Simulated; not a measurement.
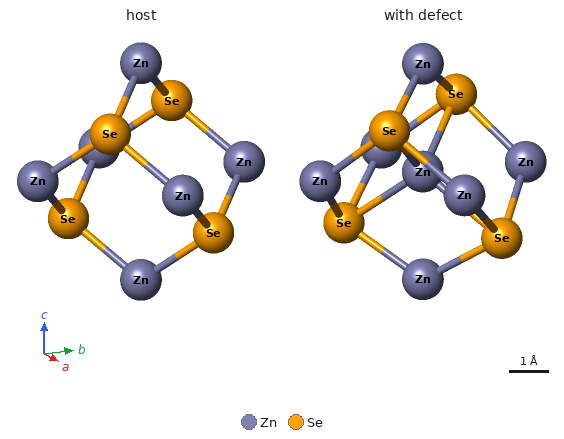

Left: perfect ZnSe. Right: the same region with one point defect, after relaxing the atoms in a supercell of 32 sites. The picture is a ball-and-stick view of the atoms within 3.8 Å of one point, seen slightly off an axis.

Theory: DFT PBE, scalar-relativistic, plane waves, PAW. (plane-wave cutoff 420 eV; k-point mesh 2 × 2 × 2; occupations gaussian; smearing width 0.01 eV; mesh shifted by (0.5, 0.5, 0.5); no spin polarisation) The cell is small and the k-mesh coarse, so the numbers are rough. The axes drawn are those of the host's conventional cell.

Q: Which defect is it?

A: An extra zinc atom is put between the host's atoms (an interstitial).

The charge state of the cell is 0.

Q: How does the lattice respond?

A: The Zn atom starts at a place that has, in the undisturbed host, about 4 Se at 2.48 Å, 6 Zn at 2.87 Å around it and ends with 4 Se at 2.70 Å, 6 Zn at 2.85 to 2.86 Å. Of the host's atoms, a selenium atom moves furthest from its site, by 0.22 Å. The Zn atom itself moves about 0.06 Å from where it was put, the exact value depending on how a shift of the host is counted.

Wall times, where recorded: PBE single point (32 atoms), 12 s on 4 threads of Intel Xeon Platinum 8488C (Sapphire Rapids); PBE relaxation (33 atoms), 3.9 min on 4 threads of Intel Xeon Platinum 8259CL (Skylake/Cascade Lake). This isn't a like-for-like benchmark. The machines were shared, so the times are rough. The program was a development build.
